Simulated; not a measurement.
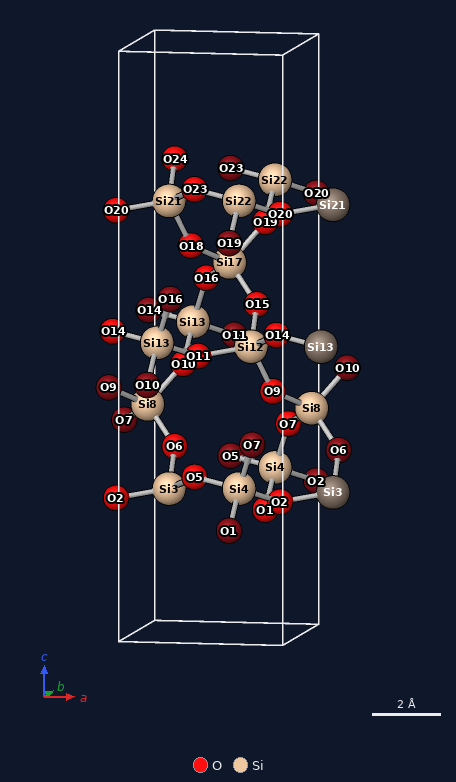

**Figure 1.** The input geometry (ball-and-stick view of the cell of the calculation, with the vacuum cut short, seen slightly off an axis; neighbours outside the cell are drawn fainter; atoms are numbered from 1 in the order of the input). An atom can appear more than once, as a periodic image. Near neighbours in the periodic cell (some may lie outside the picture): O has 1 Si at 1.62 Å; O has 2 Si at 1.61 to 1.62 Å; Si has 3 O at 1.61 to 1.62 Å; Si has 4 O at 1.61 to 1.62 Å.

## SiO2: single-point calculation (part 1 of 2)

SiO2 (slab, 24 atoms in the cell), computed with DFT r2SCAN, scalar-relativistic, plane waves, PAW, no spin polarisation.

The structure derives from an entry of the Crystallography Open Database. It belongs to a series of runs on one base structure; here: (1 0 0) slab cut from the bulk. Figures and captions count atoms from 1; the log counts them from 0 in places.

### Input file
```yaml
crystal:
  lattice:
    - [4.920735086, 0.0, 0.0]
    - [0.0, 5.4146762026, 0.0]
    - [0.0, 0.0, 25.4902042621]
  atoms:
    - { symbol: O, position: [0.7213810357, 0.7844537329, 0.2942306748] }
    - { symbol: O, position: [0.9374219057, 0.2155462671, 0.3183093151] }
    - { symbol: Si, position: [0.2344292134, 0.3333333333, 0.3276125689] }
    - { symbol: Si, position: [0.7344292134, 0.0, 0.3380251368] }
    - { symbol: O, position: [0.4374219057, 0.1177870662, 0.3473283906] }
    - { symbol: O, position: [0.2213810357, 0.5488796005, 0.3714070309] }
    - { symbol: O, position: [0.8411970586, 0.8822129338, 0.3923307861] }
    - { symbol: Si, position: [0.0311415732, 0.6666666667, 0.4164094264] }
    - { symbol: O, position: [0.8411970586, 0.4511203995, 0.4404880667] }
    - { symbol: O, position: [0.2213810357, 0.7844537329, 0.4614118219] }
    - { symbol: O, position: [0.4374219057, 0.2155462671, 0.4854904622] }
    - { symbol: Si, position: [0.7344292134, 0.3333333333, 0.4947937161] }
    - { symbol: Si, position: [0.2344292134, 0.0, 0.5052062839] }
    - { symbol: O, position: [0.9374219057, 0.1177870662, 0.5145095378] }
    - { symbol: O, position: [0.7213810357, 0.5488796005, 0.5385881781] }
    - { symbol: O, position: [0.3411970586, 0.8822129338, 0.5595119333] }
    - { symbol: Si, position: [0.5311415732, 0.6666666667, 0.5835905736] }
    - { symbol: O, position: [0.3411970586, 0.4511203995, 0.6076692139] }
    - { symbol: O, position: [0.7213810357, 0.7844537329, 0.6285929691] }
    - { symbol: O, position: [0.9374219057, 0.2155462671, 0.6526716094] }
    - { symbol: Si, position: [0.2344292134, 0.3333333333, 0.6619748632] }
    - { symbol: Si, position: [0.7344292134, 0.0, 0.6723874311] }
    - { symbol: O, position: [0.4374219057, 0.1177870662, 0.6816906849] }
    - { symbol: O, position: [0.2213810357, 0.5488796005, 0.7057693252] }
basis:
  ecutwfc: 500
kpoints:
  mp_grid: { grid: [6, 5, 1] }
hamiltonian:
  xc: r2scan
scf:
  occupations: { method: gaussian, width: 0.05 }
output:
  forces: true
  stress: true
  eigenvalues: true
  write_density: true
  write_potential: true
  elf: true
  volumetric_format: npy
efield:
  axis: 3
  dipole_correction: true
  ramp_width: 0.04
```

Run on 2 threads of Arm Neoverse V1, 24 GiB of memory available, shared host.

Launched with:
```bash
dft run input.yaml --threads 2 --pin off --max-ram 5120MiB --backend cpu --events-out ev --progress --plain --runs-dir out
```

### The program's output
```
Engine: dft, aarch64-unknown-linux-gnu
Pseudopotentials: kind: paw
Pseudopotential: O, paw, valence charge 6, recommended cutoff 500 eV (meta_gga), O.paw
Pseudopotential: Si, paw, valence charge 4, recommended cutoff 500 eV (meta_gga), Si.paw
Functional definition: r2SCAN
  parameter k0 = 0.174
  parameter k1 = 0.065
  parameter a1 = 4.9479
  exchange = r2scan_x(k0 = k0, k1 = k1, a1 = a1)
  correlation = r2scan_c
Crystal: 24 atoms, lattice volume = 679.166 Å³
Basis set: ecut = 500 eV, 17247 PW (Γ), exchange–correlation on 144×160×768 points (64 copies of the dense FFT grid, shifted against one another)
Bands: 88, of which v1, the nominal top of the filled ones, is band 64 counted from 1 (63 counted from 0)
Symmetry: 1 space group operations
k-points: 16 of 30 (time reversal used)
Non-local potential: O, projectors of the file, l = 0: 2, l = 1: 2, l = 2: 1
Non-local potential: Si, projectors of the file, l = 0: 2, l = 1: 2, l = 2: 2
PAW form: soft (Blöchl's): semilocal exchange-correlation on the pseudo side does not see the compensation charge
PAW frozen core: O, regenerated for the run's functional (the file was generated under x = pbe(κ = 0.804, μ = 0.2195149727645171), c = pbe(β = 0.06672455060314922))
PAW frozen core: Si, regenerated for the run's functional (the file was generated under x = pbe(κ = 0.804, μ = 0.2195149727645171), c = pbe(β = 0.06672455060314922))
PAW one-centre angular grid: O, 302 points (default); XC on 160 Gauss nodes
PAW one-centre angular grid: Si, 302 points (default); XC on 160 Gauss nodes
Initial density: superposition of atomic densities (neutral atoms: chi_scale 0, normalization atom), corrected by the library's trained network
Initial wavefunctions: pseudopotential atomic-orbital guess
Functional: x = r2scan, c = r2scan; τ floored in thin density (d = 2e-4 eV/Å³)
SCF iter   1: F=—  HF=-14228.429134 eV  |F-HF|=—  |Δ(HF+E_count)|=         —  Δρ=1.11e-2  dr2=1.58e0  dr2_τ=2.06e0  ethr=1.77e-3  p=-0.000 e·Å  D=-1.11e-11 V/Å  ΔV_dip=0.00 eV  dr2_dipole=1.45e-8  V_vac-E_F(+/−)=6.97/6.97 eV  ⟨swp⟩=8.1  Hψ=7634  notcnv=0  defer=193
efield: sawtooth ramp at fractional position 0.9800 (placed from the atoms, in the widest stretch of the axis that holds none; the zero of the levels goes with the place), width 0.0400; the density the first Hamiltonian is built on has a dipole p = -0.000 e·Å; the dipole correction subtracts the counter field D = -1.11e-11 V/Å, which shifts the + side's vacuum level by +0.00 eV against the − side's; the planar-averaged density in the ramp window peaks in size at 4.3e-6 e/Å³
preconditioner: auto → Resta (q_TF=auto, 2.066 Å⁻¹)  ε∞=1.9  [insulator: Δε(μ)=1.122 eV  Ē_g=16.706 eV  σ=0.050 eV  W_gap=1.00  n_scr=104 (ndim 8)  ℏωp=16.1 eV  f_vac=0.520  D(μ)=0.00/eV (n_scr^D=0)  ε∞_Penn≈1.9  vacuum switching on, ρ_ref=2.0e-2 e/Å³]
SCF iter   2: F=—  HF=-14229.643369 eV  |F-HF|=—  |Δ(HF+E_count)|=    1.21e0  Δρ=4.47e-2  dr2=2.11e1  dr2_τ=9.34e-1  ethr=1.23e-3  p=0.000 e·Å  D=2.56e-5 V/Å  ΔV_dip=-0.00 eV  dr2_dipole=1.51e-5  V_vac-E_F(+/−)=6.47/6.47 eV  ⟨swp⟩=3.2  Hψ=2615  notcnv=0  defer=296  recentre
preconditioner: auto → LDOS  [insulator: Δε(μ)=0.125 eV  Ē_g=16.447 eV  σ=0.050 eV  W_gap=0.92  n_scr=104 (ndim 8)  ℏωp=16.1 eV  f_vac=0.521  D(μ)=5.19/eV (n_scr^D=10)  ε∞_Penn≈2.0  β→1.0]
SCF iter   3: F=—  HF=-14228.967524 eV  |F-HF|=—  |Δ(HF+E_count)|=   6.76e-1  Δρ=8.89e-3  dr2=9.89e-1  dr2_τ=9.01e-3  ethr=1.23e-3  p=-0.000 e·Å  D=-1.64e-5 V/Å  ΔV_dip=0.00 eV  dr2_dipole=1.82e-8  V_vac-E_F(+/−)=6.98/6.98 eV  ⟨swp⟩=3.0  Hψ=2606  notcnv=0  defer=270
SCF iter   4: F=—  HF=-14228.865098 eV  |F-HF|=—  |Δ(HF+E_count)|=   1.02e-1  Δρ=4.79e-3  dr2=3.06e-1  dr2_τ=6.71e-3  ethr=7.72e-4  p=-0.000 e·Å  D=-4.33e-5 V/Å  ΔV_dip=0.00 eV  dr2_dipole=2.32e-8  V_vac-E_F(+/−)=6.90/6.90 eV  ⟨swp⟩=2.0  Hψ=1702  notcnv=0  defer=295
SCF iter   5: F=—  HF=-14228.830296 eV  |F-HF|=—  |Δ(HF+E_count)|=   3.48e-2  Δρ=3.74e-3  dr2=1.34e-1  dr2_τ=4.34e-3  ethr=2.39e-4  p=-0.000 e·Å  D=-7.68e-5 V/Å  ΔV_dip=0.00 eV  dr2_dipole=1.34e-7  V_vac-E_F(+/−)=6.78/6.77 eV  ⟨swp⟩=4.2  Hψ=2045  notcnv=0  defer=302
SCF iter   6: F=—  HF=-14228.822734 eV  |F-HF|=—  |Δ(HF+E_count)|=   7.56e-3  Δρ=6.20e-4  dr2=2.85e-3  dr2_τ=4.32e-4  ethr=1.05e-4  p=-0.000 e·Å  D=-9.29e-5 V/Å  ΔV_dip=0.00 eV  dr2_dipole=9.71e-8  V_vac-E_F(+/−)=6.81/6.81 eV  ⟨swp⟩=2.0  Hψ=1234  notcnv=0  defer=302
SCF iter   7: F=—  HF=-14228.823267 eV  |F-HF|=—  |Δ(HF+E_count)|=   5.33e-4  Δρ=6.43e-4  dr2=5.49e-3  dr2_τ=1.15e-4  ethr=2.23e-6  p=-0.000 e·Å  D=-9.18e-5 V/Å  ΔV_dip=0.00 eV  dr2_dipole=9.98e-8  V_vac-E_F(+/−)=6.81/6.81 eV  ⟨swp⟩=2.3  Hψ=2443  notcnv=0  defer=293
SCF iter   8: F=—  HF=-14228.823354 eV  |F-HF|=—  |Δ(HF+E_count)|=   8.72e-5  Δρ=6.38e-4  dr2=5.23e-3  dr2_τ=8.41e-5  ethr=2.23e-6  p=-0.000 e·Å  D=-8.82e-5 V/Å  ΔV_dip=0.00 eV  dr2_dipole=1.08e-7  V_vac-E_F(+/−)=6.81/6.81 eV  ⟨swp⟩=1.1  Hψ=1116  notcnv=0  defer=293
SCF iter   9: F=—  HF=-14228.823181 eV  |F-HF|=—  |Δ(HF+E_count)|=   1.73e-4  Δρ=4.78e-4  dr2=2.82e-3  dr2_τ=5.51e-5  ethr=2.23e-6  p=-0.000 e·Å  D=-8.91e-5 V/Å  ΔV_dip=0.00 eV  dr2_dipole=9.49e-8  V_vac-E_F(+/−)=6.81/6.81 eV  ⟨swp⟩=1.1  Hψ=1115  notcnv=0  defer=293
SCF iter  10: F=—  HF=-14228.822982 eV  |F-HF|=—  |Δ(HF+E_count)|=   1.98e-4  Δρ=1.71e-4  dr2=3.29e-4  dr2_τ=7.69e-6  ethr=2.20e-6  p=-0.000 e·Å  D=-8.54e-5 V/Å  ΔV_dip=0.00 eV  dr2_dipole=9.50e-8  V_vac-E_F(+/−)=6.81/6.81 eV  ⟨swp⟩=1.0  Hψ=1113  notcnv=0  defer=293
SCF iter  11: F=—  HF=-14228.822953 eV  |F-HF|=—  |Δ(HF+E_count)|=   2.93e-5  Δρ=2.15e-5  dr2=4.24e-6  dr2_τ=1.93e-7  ethr=2.57e-7  p=-0.000 e·Å  D=-8.23e-5 V/Å  ΔV_dip=0.00 eV  dr2_dipole=8.49e-8  V_vac-E_F(+/−)=6.81/6.81 eV  ⟨swp⟩=1.2  Hψ=1291  notcnv=0  defer=293
SCF iter  12: F=—  HF=-14228.823151 eV  |F-HF|=—  |Δ(HF+E_count)|=   1.98e-4  Δρ=8.39e-6  dr2=5.21e-7  dr2_τ=3.94e-8  ethr=3.31e-9  p=-0.000 e·Å  D=-7.89e-5 V/Å  ΔV_dip=0.00 eV  dr2_dipole=8.01e-8  V_vac-E_F(+/−)=6.81/6.81 eV  ⟨swp⟩=2.1  Hψ=1931  notcnv=0  defer=293
SCF iter  13: F=—  HF=-14228.823151 eV  |F-HF|=—  |Δ(HF+E_count)|=   2.08e-7  Δρ=3.10e-6  dr2=1.55e-7  dr2_τ=6.76e-9  ethr=4.07e-10  p=-0.000 e·Å  D=-7.57e-5 V/Å  ΔV_dip=0.00 eV  dr2_dipole=7.32e-8  V_vac-E_F(+/−)=6.81/6.81 eV  ⟨swp⟩=2.0  Hψ=1963  notcnv=0  defer=293
SCF iter  14: F=—  HF=-14228.823151 eV  |F-HF|=—  |Δ(HF+E_count)|=   1.23e-8  Δρ=1.78e-6  dr2=1.16e-7  dr2_τ=9.28e-10  ethr=7.81e-11  p=-0.000 e·Å  D=-7.36e-5 V/Å  ΔV_dip=0.00 eV  dr2_dipole=7.05e-8  V_vac-E_F(+/−)=6.81/6.81 eV  ⟨swp⟩=24.9  Hψ=14553  notcnv=0
SCF iter  15: F=—  HF=-14228.823151 eV  |F-HF|=—  |Δ(HF+E_count)|=   1.40e-9  Δρ=1.63e-6  dr2=1.06e-7  dr2_τ=5.69e-10  ethr=7.81e-11  p=-0.000 e·Å  D=-7.14e-5 V/Å  ΔV_dip=0.00 eV  dr2_dipole=6.54e-8  V_vac-E_F(+/−)=6.81/6.81 eV  ⟨swp⟩=10.0  Hψ=9046  notcnv=0
SCF iter  16: F=-14228.823151 eV  HF=-14228.823151 eV  |F-HF|=1.30e-7  |Δ(HF+E_count)|=   6.56e-9  Δρ=1.52e-6  dr2=9.28e-8  dr2_τ=5.44e-10  ethr=7.81e-11  p=-0.000 e·Å  D=-6.64e-5 V/Å  ΔV_dip=0.00 eV  dr2_dipole=5.73e-8  V_vac-E_F(+/−)=6.81/6.81 eV  ⟨swp⟩=9.7  Hψ=9020  notcnv=0
SCF 1 converged in 16 iterations: F = -14228.823151 eV  dr2 = 9.28e-8
  greatest PAW one-centre occupation: 0.874 electrons in one spin orbital (limit 2), on the O atom at site 0 (counted from 0), in its partial waves of l = 0
```

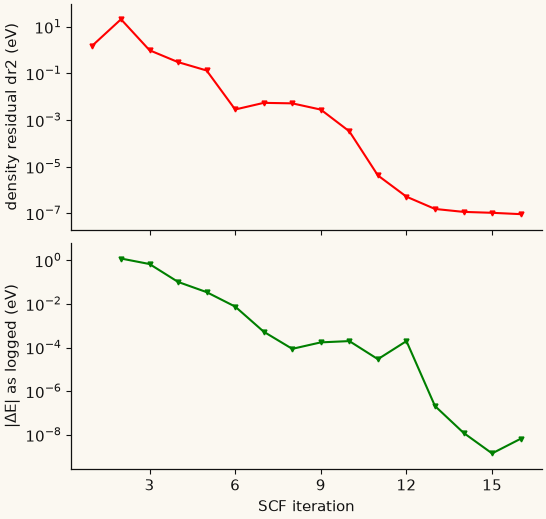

**Figure 2.** Convergence of the self-consistent field: density residual dr2 and size of the energy change against the SCF iteration. The residual comes down, with one marked jump up, by a factor of about 15, at step 2.

```
WARN: The output density's exchange-correlation potential varies sharply where the density is thin. Do not read a vacuum level from v_tot or v_xc, or from such a field of the output density. On a cell that repeats whose density bears no net charge and no dipole along the vacuum's axis use v_es (v_loc + v_h of the components); under efield.dipole_correction with no amplitude use v_es + v_field, which holds any external_charges[].barrier, or the levels of the report's work_function block, which leave it out; under a non-zero efield.amplitude the vacuum is tilted and has no level; on a cell that repeats and bears such a dipole with no correction it is tilted too, and efield.dipole_correction with no amplitude gives each side of its ramp a level where efield: is served; in a cell that repeats whose density bears a net charge (total_charge, or a fill off its count) it is curved and has none; of a slab under crystal.periodic whose density bears no net charge use v_es, which has a level on each side, short of where the two are joined; of another it falls or rises all the way out and has none; of a slab beside external_charges read slab_vacuum_level instead, which it has where they leave it neutral. The grid or the basis barely resolves most such structure, and the values can differ between equally converged runs; as a rule a tighter scf.convergence.dr2_threshold does not remove it. Where the density itself ripples (under the LDA too) a higher basis.ecutwfc lessens it. The files hold the spikes' plane waves up to the density's cutoff. Files: v_tot_of_output_density and the like, and their columns of v_z.tsv (output.write_potential); v_xc_of_output_density and the like, and their columns of v_comp_z.tsv (output.write_potential_components). Measured: with its Gaussian average of σ = 0.25 Å subtracted twice, the exchange-correlation potential is over 0.1 eV at 9862 of the grid points where the equally averaged density (valence and model cores) is under 1e-3 e/Å³, and 0.447 eV at the most among them, at an averaged density of 3.4e-9 e/Å³. The input density's (outcome.potential() and, of a run that writes arrays, v_tot and v_xc) is over 0.1 eV, so measured, at 233 points of its own thin density, 0.332 eV at the most. See output.write_potential in the manual, Limitations
SCF converged after 16 iterations
Free energy (F): -14228.823151 eV
Harris-Foulkes:  -14228.823151 eV  (|F-HF|=1.30e-7)
Internal energy: -14228.823151 eV  (E = F + TS)
E sigma→0 (E₀):  -14228.823151 eV
Fermi energy:    -1.720099 eV
Dipole field:    D = 0.000108 V/Å  (p = 0.000407 e·Å, saw-weighted, corrected)
Work function:   Φ+ = 6.8060 eV   Φ− = 6.8088 eV
Levels:          The Fermi level and band energies are counted from a zero that moves with the ramp; work functions are not
```

Time and hardware: the r2SCAN single point behind this (24 atoms in its input) took 4.3 min on 2 threads of Arm Neoverse V1. The machine was shared, so the time is rough. The program was a development build.
